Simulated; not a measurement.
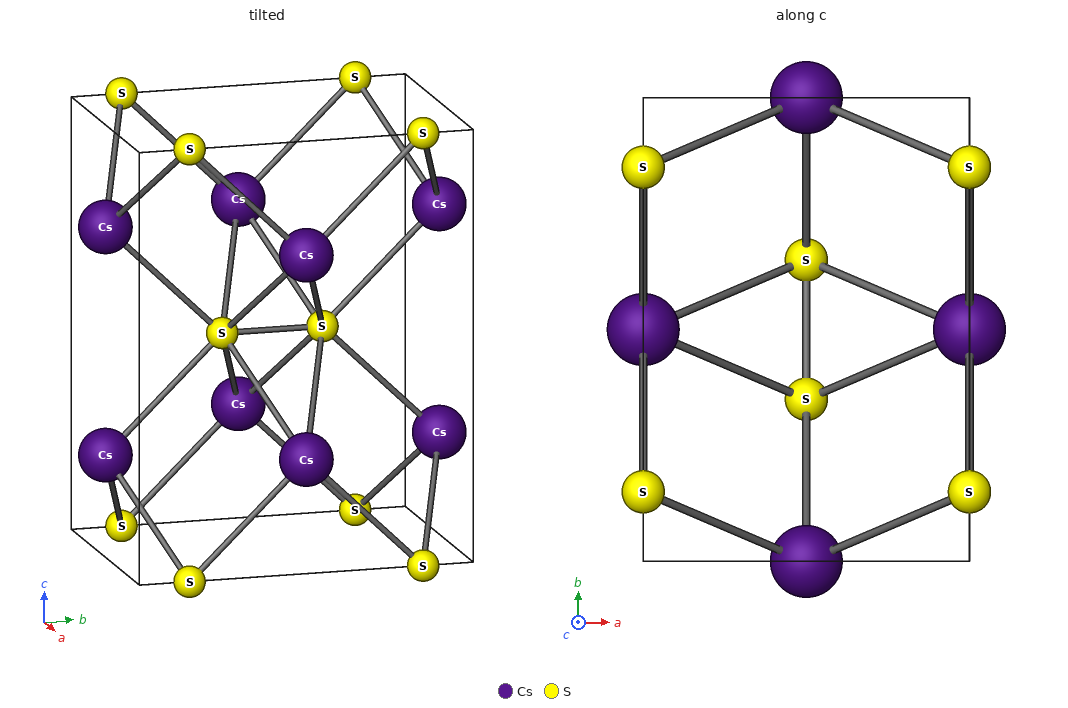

Ball-and-stick representation of a periodic structure, projected slightly off an axis and along the c axis. The conventional unit cell is outlined; an atom on or near a face, edge or corner is repeated at each equivalent position.

CsS, space group Immm (No. 71), a = 4.912 Å, b = 6.985 Å, c = 8.947 Å, α = 90.00°, β = 90.00°, γ = 90.00°. The cell started as a structure based on an entry of the Crystallography Open Database. The cell was then strained or its atoms displaced on purpose. An electronic-structure calculation with the program was run on it.

This one geometry was computed with an electronic-structure code (DFT, plane waves, PAW) at three levels of theory: HSE06, r2SCAN and PBE. It was relaxed with r2SCAN and then strained.

### How does the band gap change with the level of theory?

PBE: a gap of 1.69 eV, indirect; r2SCAN: a gap of 1.97 eV, indirect; HSE06: a gap of 2.69 eV, indirect.

### Collect the results in a table.

| level | cutoff (eV) | k-mesh of the run's cell | gap (eV) | pressure (GPa) |
| --- | --- | --- | --- | --- |
| HSE06 | 420 | 4×4×4 | 2.69 | 2.0 |
| r2SCAN | 500 | 6×6×6 | 1.97 | 2.0 |
| PBE | 420 | 6×6×6 | 1.69 | 2.4 |

Gaps are taken on the k-mesh, the band path or extra points of each run.

Wall times with 4 atoms in the input: PBE single point, 7 s; r2SCAN single point, 15 s; HSE06 single point, 3.2 min. They ran on 4 threads of Arm Neoverse N1. Launch command: `dft run input.yaml --threads 4 --pin off --max-ram 3686MiB --backend cpu --events-out ev --progress --plain --runs-dir out`. Each time covers all that its run computed. The hosts were shared with other jobs. The program was a development build.
